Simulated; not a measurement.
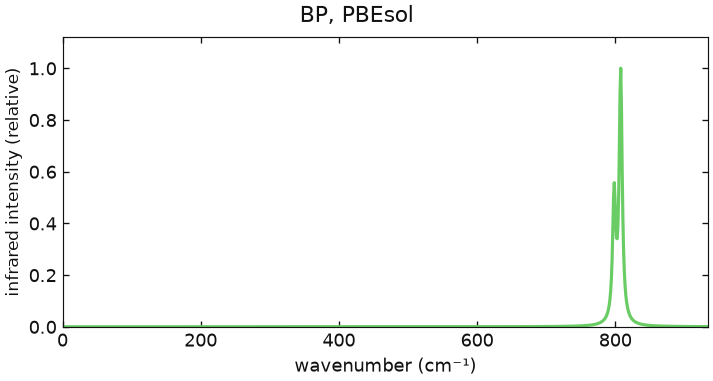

The picture above shows the infrared spectrum of the zone-centre phonons for BP, space group P6_3mc (No. 186). Lines are broadened by Lorentzians of 5.3 cm⁻¹ full width; the spectrum is scaled to its strongest line. These are zero-field (TO) frequencies; inactive modes don't show.

Structure:
```
CELL_PARAMETERS angstrom
3.17952 0.00000 0.00000
-1.58976 2.75354 0.00000
0.00000 0.00000 5.27434
ATOMIC_POSITIONS crystal
B 0.66667 0.33333 0.50044
B 0.33333 0.66667 0.00044
P 0.66667 0.33333 0.87456
P 0.33333 0.66667 0.37456
```

Computed with an electronic-structure code: perturbation theory at the zone centre of a relaxed insulator, optical modes (intensities summed over a level), dielectric tensors and Born charges, a negative frequency is imaginary, spin-unpolarised plane waves. Level: PBEsol.

```tsv
setting	value
periodic directions	3
potentials	PAW
wave cutoff	420 eV
k mesh	9×9×4
```

Which are the strongest infrared lines?

Answer. The strongest infrared line is at 807.8 cm⁻¹, followed by 798.3 (50 % of it).

Note: response not fully shown to be converged on the k mesh.

The PBEsol phonon run behind this took 63 s on 2 threads of Arm Neoverse N1, with a peak memory of 0.62 GiB. Command: `dft run input.yaml --threads 2 --pin off --max-ram 2211MiB --backend cpu --events-out ev --progress --plain --runs-dir out`. The host was shared, so the time is rough. The program was a development build.
